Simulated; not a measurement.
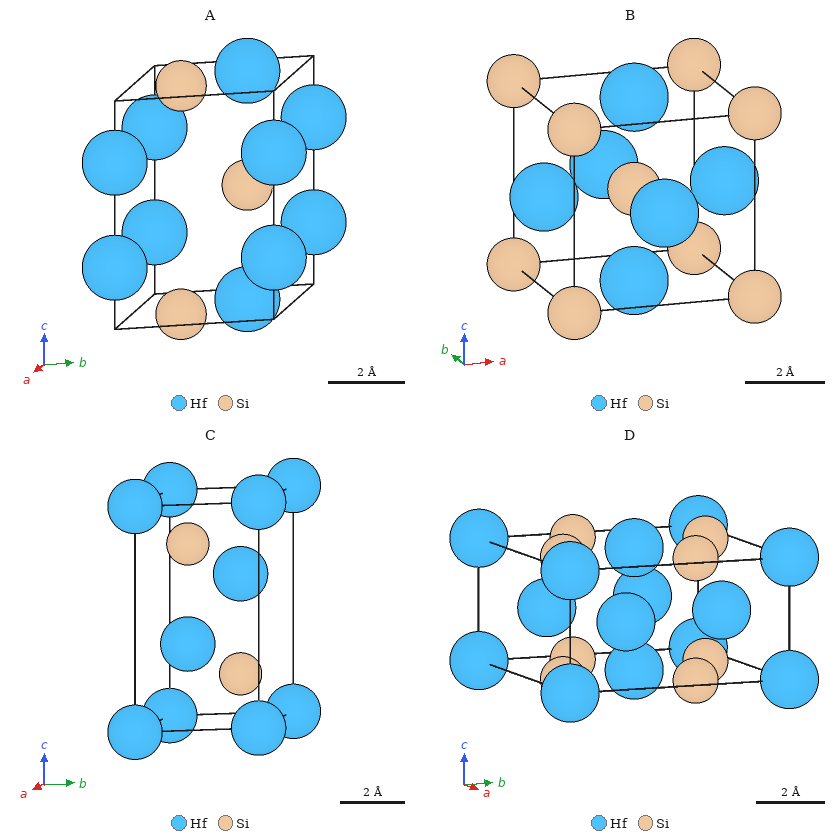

Four structures of Hf3Si2, each relaxed to rest (conventional cells in solid outline, small ones repeated, each panel with its own scale). Method: DFT PBE, scalar-relativistic, plane waves, PAW, without spin polarisation.

> Give the type and space group of each panel.

A: 5 atoms a cell on a primitive hexagonal lattice, P-6m2; B: 5 atoms a cell on a primitive cubic lattice, Pm-3m; C: 5 atoms a cell on a primitive hexagonal lattice, P-3m1; D: 10 atoms a cell on a primitive tetragonal lattice, P4/mbm.

> Rank them by energy, lowest first.

D, then C (+416 meV/atom), A (+728 meV/atom) and B (+1181 meV/atom), energies at zero smearing.

> Collect the results in a table.

| panel | structure | E − E(lowest) (meV/atom) | volume (Å³/atom) | gap (eV) |
| --- | --- | --- | --- | --- |
| D | P4/mbm | 0 | 18.1 | metal |
| C | P-3m1 | 416 | 20.2 | metal |
| A | P-6m2 | 728 | 20.8 | metal |
| B | Pm-3m | 1181 | 22.4 | metal |

Some of these may be structure types tried for this composition rather than known phases, and the most stable form need not be among them. Gaps are taken on the k-mesh, the band path or extra points of each run.

Wall-clock times: PBE cell relaxation (3 runs, 5 atoms), 23 s to 3.5 min each; PBE single point (10 atoms), 4.2 min. They ran on one thread of Arm Neoverse V2 or Intel Xeon Platinum 8488C (Sapphire Rapids). Each time covers all that its run computed. The hosts were shared with other jobs. The program was a development build.
